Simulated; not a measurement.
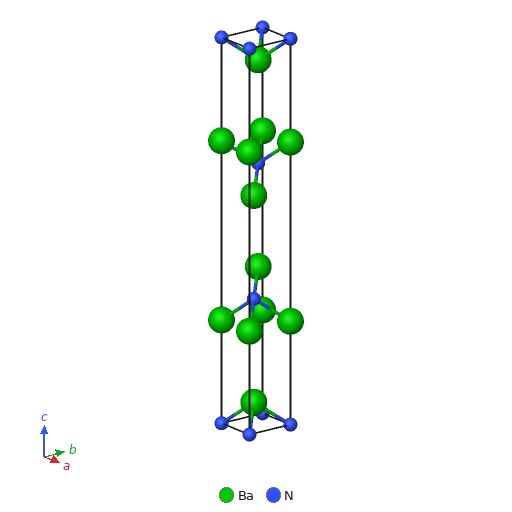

System: Ba₂N, space group R-3m (No. 166). The picture shows the conventional cell.

Structure:
```
CELL_PARAMETERS angstrom
2.01220 1.16174 7.58423
-2.01220 1.16174 7.58423
0.00000 -2.32349 7.58423
ATOMIC_POSITIONS crystal
Ba 0.26778 0.26778 0.26778
Ba 0.73222 0.73222 0.73222
N 0.00000 0.00000 0.00000
```

Calculation: plane-wave density functional theory, PAW datasets, Gaussian smearing 0.05 eV: equation of state, the given cell scaled in volume with shape and atoms relaxed at each volume (as far as symmetry leaves them free); third-order Birch-Murnaghan fit. Level: PBE, no spin polarisation.

PAW set soft_2; wave cutoff 420 eV; k mesh 10×10×10.

V(given) is 35.46 Å³/atom.

Predict the energy above the given cell and pressure against V/V(given). The V/V(given) takes the values 0.96, 0.98, 1.00, 1.02, 1.04.

A third-order Birch–Murnaghan fit gives V0 = 35.46 Å³/atom, B0 = 18.5 GPa and B′ = 3.9. The energy above the given cell is 3.53 meV/atom at V/V(given) 0.96 and 3.06 meV/atom at 1.04; the lowest computed point is at V/V(given) 1.00 (0.00 meV/atom). The pressure falls from 0.818 GPa at V/V(given) 0.96 to −0.684 GPa at 1.04, and changes sign near 1.00. The solid is metallic at every point.

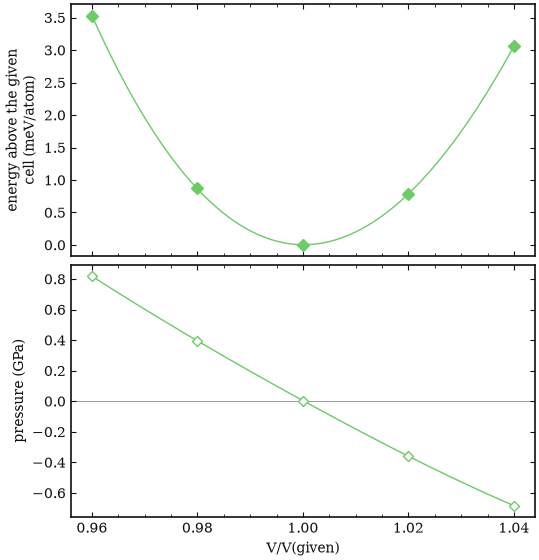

Wall-clock times with 3 atoms in the input, where recorded: PBE fixed-volume relaxation (4 runs), 12 to 15 s each; PBE single point, 17 s. They ran on 4 threads of Arm Neoverse V2. Launch command: `dft run input.yaml --threads 4 --pin off --max-ram 7168MiB --backend cpu --events-out ev --progress --plain --runs-dir out`. This isn't a like-for-like benchmark. The hosts were shared, and the program was a development build.
